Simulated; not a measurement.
The coordinates of a crystal:

```cif
data_structure
_symmetry_space_group_name_H-M 'P 1'
_symmetry_Int_Tables_number 1
_cell_length_a 3.1807
_cell_length_b 3.1807
_cell_length_c 23.9965
_cell_angle_alpha 90.000
_cell_angle_beta 90.000
_cell_angle_gamma 90.000
_cell_volume 242.77
loop_
_atom_site_label
_atom_site_type_symbol
_atom_site_fract_x
_atom_site_fract_y
_atom_site_fract_z
_atom_site_occupancy
Ga1 Ga 0.50000 0.50000 0.31255 1
N1 N 0.50000 0.00000 0.35941 1
Ga2 Ga 0.00000 0.00000 0.40627 1
N2 N 0.00000 0.50000 0.45314 1
Ga3 Ga 0.50000 0.50000 0.50000 1
N3 N 0.50000 0.00000 0.54686 1
Ga4 Ga 0.00000 0.00000 0.59373 1
N4 N 0.00000 0.50000 0.64059 1
Ga5 Ga 0.50000 0.50000 0.68745 1
```

Question: Interpret the file: composition, symmetry and coordination.

Answer: The stoichiometry is Ga₅N₄. In the cell are 5 Ga, 4 N, which makes 1 formula unit. About every N there are four Ga in a tetrahedral arrangement at 1.95 Å. Ga takes three kinds of site: 2f with two N in a bent arrangement at 1.95 Å; 2e with four N in a tetrahedral arrangement at 1.95 Å; 1c with four N in a tetrahedral arrangement at 1.95 Å. The contacts within bonding distance build Ga5N4 layers parallel to (001).

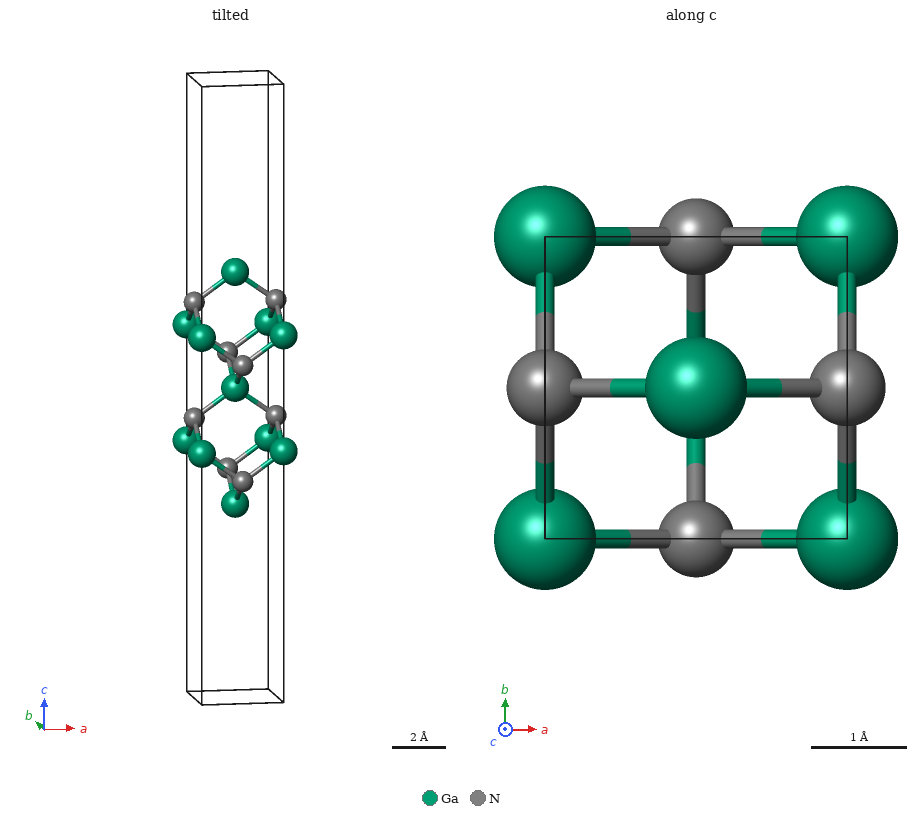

We look at a ball-and-stick model of the crystal slightly off an axis and along the c axis. The edges of the simulation cell are marked. Colours: gallium teal, nitrogen grey.

The cell started as a structure based on an entry of the Materials Project, from which, or from its relaxed cell, a slab was cut. Earlier steps of the study may have refined or changed the cell and positions. The program was used for an electronic-structure calculation on it.

At this level of theory the cell isn't at rest (forces up to 0.8 eV/Å), so its distances can differ from those at equilibrium, the more so the softer the solid.

The PBEsol single point behind this (9 atoms in its input) took 50 s of wall time on one thread of Arm Neoverse V1, with a peak memory of 0.52 GiB. Launch command: `dft run input.yaml --threads 1 --pin off --max-ram 2560MiB --backend cpu --events-out ev --progress --plain --runs-dir out`. The host was shared, and the program was a development build.
